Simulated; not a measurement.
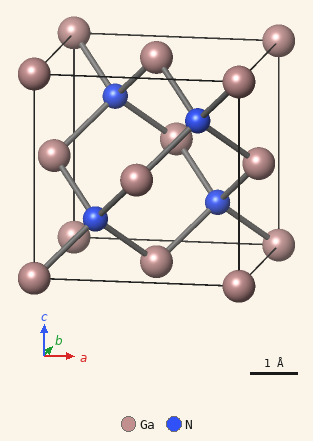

Normal modes of a crystal of GaN relaxed at 4 GPa, space group F-43m (No. 216), at the zone centre. The picture is a ball-and-stick view of the conventional cell (4 times the calculation's cell), seen slightly off an axis. Lengths and directions refer to the drawn axes.

The calculation used an electronic-structure code, DFT PBE, scalar-relativistic, plane waves, PAW. Settings: plane-wave cutoff 420 eV; k-point mesh 10 × 10 × 10; occupations fixed; target pressure 4 GPa; no spin polarisation.

Frequencies are those without the non-analytic (LO–TO) term.

Question: Which optical modes does it have, at what frequencies, and is it stable there?

Answer: The calculation's cell holds 2 atoms, so there are 3 optical modes, in 1 level. The optical modes span T₂. No level is unstable.

```json
{"level": "1", "symmetry": "T₂", "frequency (cm⁻¹)": "534", "activity": "infrared- and Raman-active"}
```

The displacement patterns (one member of each degenerate set):

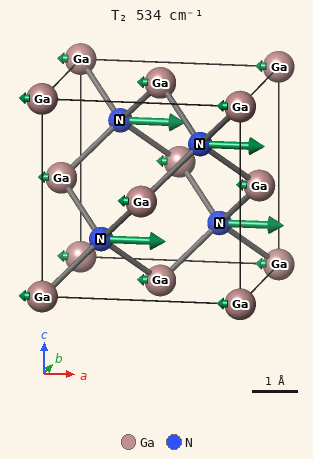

The PBE phonon run behind this needed 61 s of wall time on one thread of Intel Xeon Platinum 8259CL (Skylake/Cascade Lake), with a peak memory of 0.6 GiB. The host was shared with other jobs. The program was a development build.
